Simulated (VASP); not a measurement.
# Geometry relaxation of SbAs (part 2 of 3)

SbAs (R3m, 2 atoms in the cell); Kohn-Sham DFT of a periodic cell, LDA, VASP PAW LDA potentials, recommended, no spin polarisation (VASP 6.6.1); cutoff 600 eV, 11×11×11 k-mesh, methfessel-paxton of 0.1 eV. The structure derives from a Materials Project entry.

Geometry of the input (Å; fractional positions):
```
2.0327  1.1736  3.7166
-2.0327  1.1736  3.7166
0.0000  -2.3472  3.7166
Sb 0.2291  0.2291  0.2291
As 0.7709  0.7709  0.7709
```

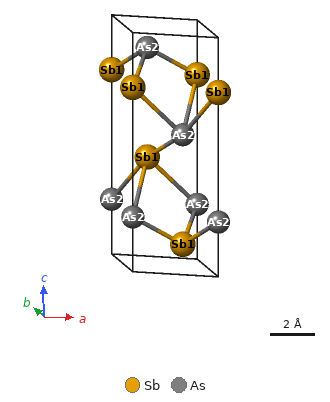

Figure 1. The starting structure (ball-and-stick view of the cell 3 times as large as that of the calculation, set on its symmetry axes, seen slightly off an axis; atoms are numbered from 1 in the order of the input).

### Parts of OUTCAR, continued
```
Automatic generation of k-mesh.
 Grid dimensions read from file:
 generate k-points for:   11   11   11

 Generating k-lattice:

  Cartesian coordinates                     Fractional coordinates (reciprocal lattice)
     0.022361504  0.012910420  0.008153440     0.090909091  0.000000000  0.000000000
    -0.022361504  0.012910420  0.008153440     0.000000000  0.090909091  0.000000000
     0.000000000 -0.025820841  0.008153440     0.000000000  0.000000000  0.090909091

  Length of vectors
     0.027077563  0.027077563  0.027077563

  Shift w.r.t. Gamma in fractional coordinates (k-lattice)
     0.000000000  0.000000000  0.000000000

 Subroutine IBZKPT returns following result:
 ===========================================

 Found    146 irreducible k-points:

 Following reciprocal coordinates:
            Coordinates               Weight
  0.000000  0.000000  0.000000      1.000000
  0.090909  0.000000  0.000000      6.000000
  0.181818  0.000000  0.000000      6.000000
  0.272727  0.000000  0.000000      6.000000
  0.363636  0.000000  0.000000      6.000000
  0.454545  0.000000  0.000000      6.000000
  0.090909  0.090909  0.000000      6.000000
  0.181818  0.090909  0.000000     12.000000
  0.272727  0.090909  0.000000     12.000000
  0.363636  0.090909  0.000000     12.000000
  0.454545  0.090909  0.000000     12.000000
 -0.454545  0.090909  0.000000     12.000000
 -0.363636  0.090909 -0.000000     12.000000
 -0.272727  0.090909 -0.000000     12.000000
 -0.181818  0.090909  0.000000     12.000000
 -0.090909  0.090909  0.000000      6.000000
  0.181818  0.181818  0.000000      6.000000
  0.272727  0.181818  0.000000     12.000000
  0.363636  0.181818  0.000000     12.000000
  0.454545  0.181818  0.000000     12.000000
 -0.454545  0.181818 -0.000000     12.000000
 -0.363636  0.181818 -0.000000     12.000000
 -0.272727  0.181818 -0.000000     12.000000
 -0.181818  0.181818  0.000000      6.000000
 [... further k-points ...]
   k-points           NKPTS =    146   k-points in BZ     NKDIM =    146   number of bands    NBANDS=      9
   number of dos      NEDOS =    301   number of ions     NIONS =      2
   total plane-waves  NPLWV =  46656
   dimension x,y,z NGX =    36 NGY =   36 NGZ =   36
   dimension x,y,z NGXF=    72 NGYF=   72 NGZF=   72
   ions per type =               1   1
   NGX,Y,Z   is equivalent  to a cutoff of  13.62, 13.62, 13.62 a.u.
   NGXF,Y,Z  is equivalent  to a cutoff of  27.23, 27.23, 27.23 a.u.
 SYSTEM =  unknown system
   PREC   = accura    normal or accurate (medium, high low for compatibility)
   ISTART =      0    job   : 0-new  1-cont  2-samecut
   ICHARG =      2    charge: 1-file 2-atom 10-const
   ISPIN  =      1    spin polarized calculation?
   LNONCOLLINEAR =      F non collinear calculations
   LSORBIT =      F    spin-orbit coupling
   LASPH  =      T    aspherical Exc in radial PAW
   ENCUT  =  600.0 eV  44.10 Ry    6.64 a.u.   8.78  8.78  8.78*2*pi/ulx,y,z
   NELM   =     80;   NELMIN=  2; NELMDL= -5     # of ELM steps
   EDIFF  = 0.1E-05   stopping-criterion for ELM
   LREAL  =      F    real-space projection
   EDIFFG = -.1E-01   stopping-criterion for IOM
   NSW    =     90    number of steps for IOM
   IBRION =      2    ionic relax: 0-MD 1-quasi-New 2-CG
   NFREE  =      1    steps in history (QN), initial steepest desc. (CG)
   ISIF   =      3    stress and relaxation
   ISYM   =      2    0-nonsym 1-usesym 2-fastsym
   POTIM  = 0.5000    time-step for ionic-motion
   TEBEG  =    0.0;   TEEND  =   0.0 temperature during run
   PSTRESS=    0.0 pullay stress
   NELECT =      10.0000    total number of electrons
   NUPDOWN=      -1.0000    fix difference up-down
   EMIN   =  10.00;   EMAX   =-10.00  energy-range for DOS
   EFERMI =   0.00;   METHOD = LEGACY
   ISMEAR =     1;   SIGMA  =   0.10  broadening in eV -4-tet -1-fermi 0-gaus
   EFERMI_NEDOS =   21; number of points for ismear=-14 and -15
   IALGO  =     38    algorithm
   IMIX   =      4    mixing-type and parameters
     AMIX     =   0.40;   BMIX     =  1.00
     AMIX_MAG =   1.60;   BMIX_MAG =  1.00
  volume/ion in A,a.u.               =      26.60       179.50
  Fermi-wavevector in a.u.,A,eV,Ry     =   0.937804  1.772192 11.966000  0.879476
  Thomas-Fermi vector in A             =   2.064952
   LORBIT       =      0    0 simple, 1 ext, 2 COOP (PROOUT), +10 PAW based schemes
   GGA     = CA    functional components
   LHFCALC =     F    Hartree Fock is set to
   AEXX    =    0.0000 exact exchange contribution
   IVDW    =     0    specifies the selected vdW correction
   LEPSILON=     F    determine dielectric tensor
   LRPA    =     F    only Hartree local field effects (RPA)
 conjugate gradient relaxation of ions
 non-spin polarized calculation
 Methfessel and Paxton  Order N= 1 SIGMA  =   0.10
  energy-cutoff  :      600.00
  volume of cell :       53.20
 maximum number of plane-waves:      1809
   NGX = 17   NGY = 17   NGZ = 17

--------------------------------------- Ionic step        1  -------------------------------------------

 number of electron      10.0000000 magnetization

 Free energy of the ion-electron system (eV)
  ---------------------------------------------------
  ext. energy  EPLUGINS =         0.00000000
  ---------------------------------------------------
  free energy    TOTEN  =       -10.17924302 eV

  energy without entropy =      -10.17952617  energy(sigma->0) =      -10.17933740

------------------------ aborting loop because EDIFF is reached ----------------------------------------

  FORCE on cell =-STRESS in cart. coord.  units (eV):
  Direction    XX          YY          ZZ          XY          YZ          ZX
  --------------------------------------------------------------------------------------
  -------------------------------------------------------------------------------------
  Total       -0.8211227     -0.8211227     -1.0873777      0.0000000     -0.0000000      0.0000000
  in kB      -24.7303490    -24.7303490    -32.7493454      0.0000000     -0.0000000      0.0000000
  external PRESSURE =     -27.4033478 kB  Pullay stress =       0.0000000 kB

 VOLUME and BASIS-vectors are now :
 -----------------------------------------------------------------------------
  energy-cutoff  :      600.00
  volume of cell :       53.20
      direct lattice vectors                 reciprocal lattice vectors
     2.032714122  1.173588046  3.716594300     0.245976547  0.142014625  0.089687845
    -2.032714122  1.173588046  3.716594300    -0.245976547  0.142014625  0.089687845
     0.000000000 -2.347176091  3.716594300     0.000000000 -0.284029251  0.089687845

 POSITION                                       TOTAL-FORCE (eV/Angst)
 -----------------------------------------------------------------------------------
      0.00000      0.00000      2.55440         0.000000      0.000000      0.070193
      0.00000      0.00000      8.59536         0.000000     -0.000000     -0.070193
 -----------------------------------------------------------------------------------
    total drift:                                0.000000     -0.000000      0.000269

  FREE ENERGIE OF THE ION-ELECTRON SYSTEM (eV)
  ---------------------------------------------------
  free  energy   TOTEN  =       -10.1792430215 eV

  energy  without entropy=      -10.1795261684  energy(sigma->0) =      -10.17933740

--------------------------------------- Ionic step        2  -------------------------------------------

 number of electron      10.0000000 magnetization

------------------------ aborting loop because EDIFF is reached ----------------------------------------

  FORCE on cell =-STRESS in cart. coord.  units (eV):
  Direction    XX          YY          ZZ          XY          YZ          ZX
  --------------------------------------------------------------------------------------
  -------------------------------------------------------------------------------------
  Total        0.6674114      0.6674114      0.0699130      0.0000000      0.0000000      0.0000000
  in kB       21.4850031     21.4850031      2.2506086      0.0000000      0.0000000      0.0000000
  external PRESSURE =      15.0735382 kB  Pullay stress =       0.0000000 kB

 VOLUME and BASIS-vectors are now :
 -----------------------------------------------------------------------------
  energy-cutoff  :      600.00
  volume of cell :       49.77
      direct lattice vectors                 reciprocal lattice vectors
     1.992453030  1.150343293  3.619111772     0.250946945  0.144884286  0.092103630
    -1.992453030  1.150343293  3.619111772    -0.250946945  0.144884286  0.092103630
     0.000000000 -2.300686586  3.619111772     0.000000000 -0.289768572  0.092103630

 POSITION                                       TOTAL-FORCE (eV/Angst)
 -----------------------------------------------------------------------------------
      0.00000      0.00000      2.49070         0.000000      0.000000      0.475521
      0.00000      0.00000      8.36662         0.000000     -0.000000     -0.475521
 -----------------------------------------------------------------------------------
    total drift:                                0.000000      0.000000     -0.000194

  FREE ENERGIE OF THE ION-ELECTRON SYSTEM (eV)
  ---------------------------------------------------
  free  energy   TOTEN  =       -10.1988146462 eV

  energy  without entropy=      -10.1989801570  energy(sigma->0) =      -10.19886982

--------------------------------------- Ionic step        3  -------------------------------------------

 number of electron      10.0000000 magnetization

 E-fermi :   6.6779     XC(G=0):  -9.9906     alpha+bet :-11.5498

 val. band max:        6.6181510278   @ k =   0.4545   0.0000   0.0000
 cond. band min:       6.7468088681   @ k =  -0.3636   0.0909  -0.0000
 fundamental gap:      0.1286578403
 Fermi energy:         6.6779432242

 k-point     1 :       0.0000    0.0000    0.0000
  band No.  band energies     occupation
      1      -7.3326      2.00000
      2       1.3022      2.00000
      3       4.2945      2.00000
      4       4.7469      2.00000
      5       4.7469      2.00000
      6       8.5278     -0.00000
      7       9.5641      0.00000
      8       9.5641      0.00000
      9      12.6240      0.00000

 k-point     2 :       0.0909    0.0000    0.0000
  band No.  band energies     occupation
      1      -7.2330      2.00000
      2       0.9166      2.00000
      3       4.3395      2.00000
      4       4.6935      2.00000
      5       4.7877      2.00000
      6       8.6238     -0.00000
      7       9.3032      0.00000
      8       9.4141      0.00000
      9      12.0246      0.00000

 k-point     3 :       0.1818    0.0000    0.0000
  band No.  band energies     occupation
      1      -6.9371      2.00000
      2      -0.0169      2.00000
      3       4.2780      2.00000
      4       4.5630      2.00000
      5       5.0503      2.00000
      6       8.3938     -0.00000
      7       8.8286      0.00000
      8       8.9757      0.00000
      9      11.7161      0.00000

 k-point     4 :       0.2727    0.0000    0.0000
  band No.  band energies     occupation
      1      -6.4552      2.00000
      2      -1.1742      2.00000
      3       4.2064      2.00000
      4       4.4158      2.00000
      5       5.3921      2.00000
      6       7.7537     -0.00000
      7       8.1758     -0.00000
      8       8.4296     -0.00000
      9      12.1731      0.00000

 k-point     5 :       0.3636    0.0000    0.0000
  band No.  band energies     occupation
      1      -5.8187      2.00000
      2      -2.3379      2.00000
      3       4.2083      2.00000
      4       4.2998      2.00000
      5       5.7211      2.00000
      6       7.1200     -0.00000
      7       7.5214     -0.00000
      8       7.9795     -0.00000
      9      12.9618      0.00000

 [... the levels of 18 k-points are left out ...]

 k-point    24 :      -0.1818    0.1818    0.0000
  band No.  band energies     occupation
      1      -6.2653      2.00000
      2      -1.2794      2.00000
      3       2.9733      2.00000
      4       4.8848      2.00000
      5       5.3974      2.00000
      6       7.1721     -0.00000
      7       7.8024     -0.00000
      8      10.0408      0.00000
      9      11.4683      0.00000

 [... further k-points ...]

------------------------ aborting loop because EDIFF is reached ----------------------------------------

  FORCE on cell =-STRESS in cart. coord.  units (eV):
  Direction    XX          YY          ZZ          XY          YZ          ZX
  --------------------------------------------------------------------------------------
  -------------------------------------------------------------------------------------
  Total        0.2394575      0.2394575     -0.2671542      0.0000000     -0.0000000      0.0000000
  in kB        7.5694806      7.5694806     -8.4449987      0.0000000     -0.0000000      0.0000000
  external PRESSURE =       2.2313208 kB  Pullay stress =       0.0000000 kB

 VOLUME and BASIS-vectors are now :
 -----------------------------------------------------------------------------
  energy-cutoff  :      600.00
  volume of cell :       50.68
      direct lattice vectors                 reciprocal lattice vectors
     2.003366673  1.156644288  3.645536529     0.249579873  0.144095007  0.091436015
    -2.003366673  1.156644288  3.645536529    -0.249579873  0.144095007  0.091436015
     0.000000000 -2.313288576  3.645536529     0.000000000 -0.288190014  0.091436015

 POSITION                                       TOTAL-FORCE (eV/Angst)
```

The LDA cell relaxation behind this (2 atoms in its input) took 2.3 min on one MPI rank of Intel Xeon 6975P-C (Granite Rapids). Launch command: `mpirun -np 1 vasp_std > vasp.out`. The host was shared with other jobs.
